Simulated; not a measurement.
System: TiFe, space group Pm-3m (No. 221).

Input file:
```
crystal:
  lattice:
    - [2.9163473793, 0.0, 0.0]
    - [0.0, 2.9163473793, 0.0]
    - [0.0, 0.0, 2.9163473793]
  atoms:
    - { symbol: Ti, position: [0.5, 0.5, 0.5] }
    - { symbol: Fe, position: [0.0, 0.0, 0.0], spin: 0.05 }
basis:
  ecutwfc: 420
  ecutrho_ratio: 4
kpoints:
  mp_grid: { grid: [12, 12, 12] }
hamiltonian:
  xc: pbesol
scf:
  occupations: { method: gaussian, width: 0.15 }
  lower_state_search: "off"
output: {}
magnetization:
  spin_polarized: true
phonons:
  method: fd
  supercell: [2, 2, 2]
  qpath:
    path:
      - [[0.0, 0.0, 0.0], [0.0, 0.5, 0.0], [0.5, 0.5, 0.0], [0.0, 0.0, 0.0], [0.5, 0.5, 0.5], [0.0, 0.5, 0.0]]
      - [[0.5, 0.5, 0.5], [0.5, 0.5, 0.0]]
    npoints: 6
  temperatures: { t_min: 0, t_max: 1000, t_step: 100 }
checkpoint:
  read: start.run
  write: ck
  compress: false
  write_wavefunctions: false
  write_every: 100000
```

Launched with:
```bash
dft run input.yaml --threads 4 --pin off --max-ram 7168MiB --backend cpu --events-out ev --progress --plain --runs-dir out
```

Computed with an electronic-structure code: plane-wave density functional theory, PAW datasets, Gaussian smearing 0.15 eV: harmonic lattice thermodynamics at fixed volume from displacements in the supercell given; kB is Boltzmann's constant. Level: PBEsol, collinear spin. The state reached is without moments.

| setting | value |
| --- | --- |
| PAW set | soft_2 |
| wave cutoff | 420 eV |
| symmetry use | detected |
| k mesh of unit cell | 12×12×12 |
| supercell | (2, 2, 2) |

Predict the phonon free energy and phonon entropy against temperature. The temperature takes the values 100, 200, 300, 400, 500, 600, 700, 800, 900, 1000 K.

The phonon free energy falls from 44 meV/atom at temperature 100 K to −281 meV/atom at 1000 K. The phonon entropy rises from 0.537 kB/atom at temperature 100 K to 6.291 kB/atom at 1000 K. The zero point phonon energy is 44.8 meV/atom.

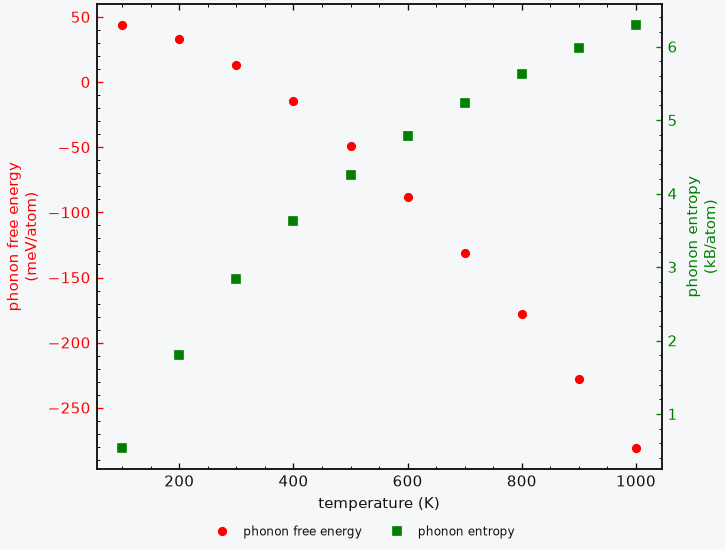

Keep in mind: a metal or a gap under 0.1 eV, low and unstable modes depend on mesh and smearing.

Cost: the PBEsol phonon run behind this took 80 s on 4 threads of Arm Neoverse V2, with a peak memory of 1.9 GiB. The host was shared, so the time is rough. The program was a development build.
